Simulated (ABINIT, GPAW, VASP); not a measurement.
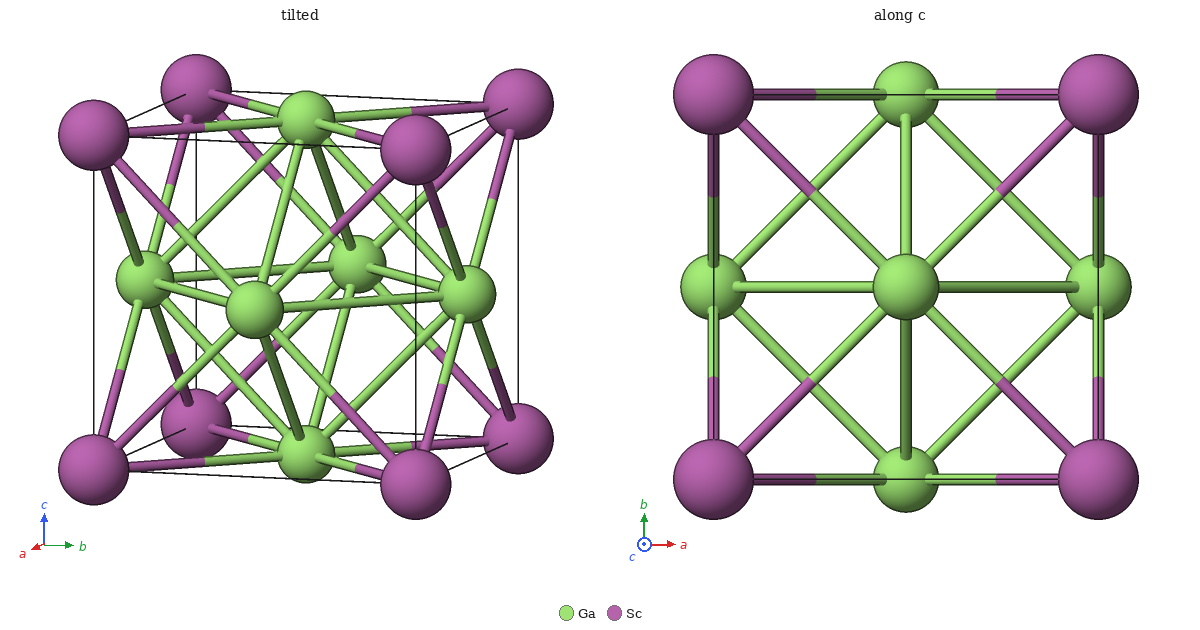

ScGa₃, Cu₃Au (L1₂) type, space group Pm-3m (No. 221), a = 4.095 Å, b = 4.095 Å, c = 4.095 Å, α = 90.00°, β = 90.00°, γ = 90.00° (17.17 Å³/atom). An orthographic ball-and-stick view of the structure, slightly off an axis and along the c axis. The conventional unit cell is drawn as a box. The cell is a structure as deposited in the Crystallography Open Database.

The cell was scaled uniformly, at fixed shape and fractional positions, in three programs or potential sets. Alike in all runs: functional PBE; k mesh 7 × 7 × 7 on the run's cell of 4 atoms; occupations fermi-dirac, width 0.05 eV; no spin polarisation; no spin-orbit coupling.

Energies from GPAW (PAW data 1.2.1):

| volume (Å³/atom) | E − E(lowest point) (meV/atom) |
| --- | --- |
| 16.137 | 27.48 |
| 16.481 | 14.88 |
| 16.824 | 6.45 |
| 17.167 | 1.64 |
| 17.511 | 0.00 |
| 17.854 | 1.16 |
| 18.197 | 4.86 |

> Fit a third-order Birch-Murnaghan equation of state to these points.

V0 = 17.53 Å³/atom (a0 = 4.124 Å), B0 = 66.5 GPa and B0′ = 5.5. V0 lies 2.1 % above the volume of the cell as given.

The same fit in all programs:

| program | V0 (Å³/atom) | a0 (Å) | B0 (GPa) | B0′ |
| --- | --- | --- | --- | --- |
| GPAW (PAW data 1.2.1) | 17.53 | 4.124 | 66.5 | 5.5 |
| VASP (PBE potentials, release 64 Ga_d, Sc_sv) | ? | ? | ? | ? |
| ABINIT (JTH PAW PBE v2.0) | 17.53 | 4.124 | 65.1 | 5.1 |

> Estimate the row of VASP (PBE potentials, release 64 Ga_d, Sc_sv).

V0 = 17.57 Å³/atom, a0 = 4.127 Å, B0 = 65.0 GPa and B0′ = 5.1. The other rows span 17.53 to 17.53 Å³/atom and 65.1 to 66.5 GPa.

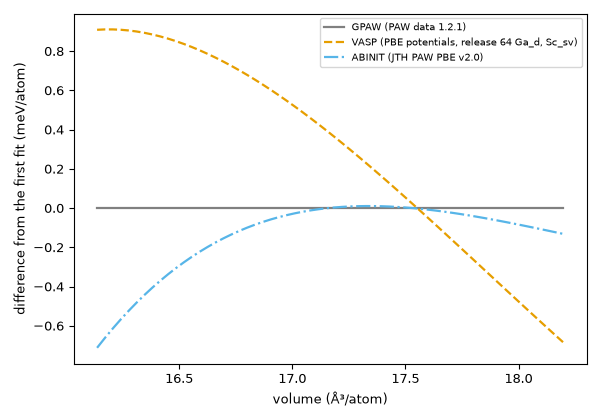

Each fitted curve, counted from its own minimum, less that of GPAW (PAW data 1.2.1). With one functional throughout, the spread comes from potentials, basis sets and numerical settings; B0′ is uncertain by a few tenths over so narrow a range.

Wall times with 4 atoms in the input: PBE equation of state in GPAW, 1.7 min on one thread of Arm Neoverse V2. Time covers all that its run computed. The hosts were shared with other jobs.
